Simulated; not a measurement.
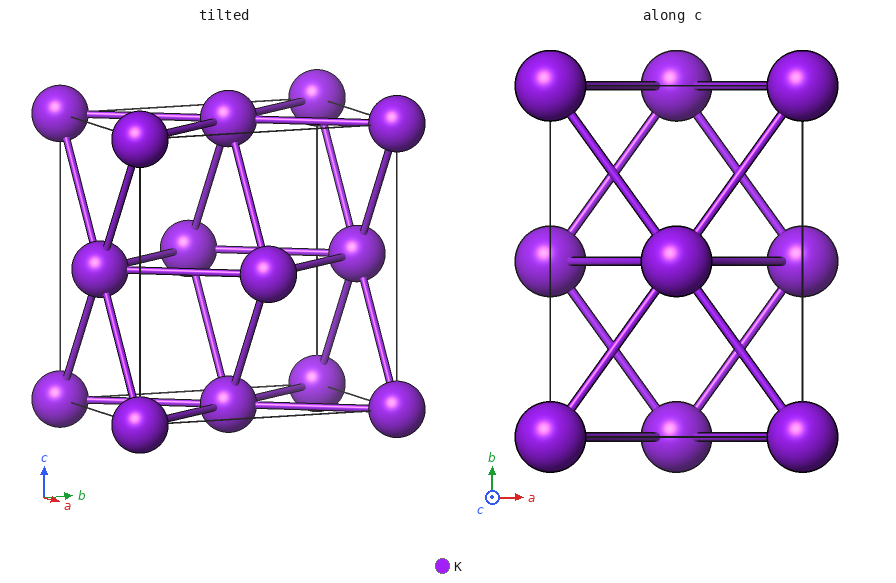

View slightly off an axis and along the c axis, drawn as a ball-and-stick model. The edges of the conventional unit cell are marked.

The lattice constants are a = 5.236 Å, b = 7.294 Å, c = 7.516 Å, α = 90.00°, β = 90.00°, γ = 90.00°.

> How many atoms make up the cell?

4 (potassium), counting shared atoms by their share.

> Identify the Bravais lattice.

Face-centred orthorhombic.

> Space group?

Fmmm (No. 69), with K on 4a.

> What extended units do the bonds make?

The bonds build a three-dimensional framework.

It goes back to a measured structure from the Crystallography Open Database. The cell was then strained or its atoms displaced on purpose. An electronic-structure calculation with the program was run on it.

Timing: the run behind this took 5.4 s of wall time on one thread of Intel Xeon Platinum 8375C (Ice Lake), with a peak memory of 0.28 GiB. The host was shared, so the time is rough. The program was a development build.
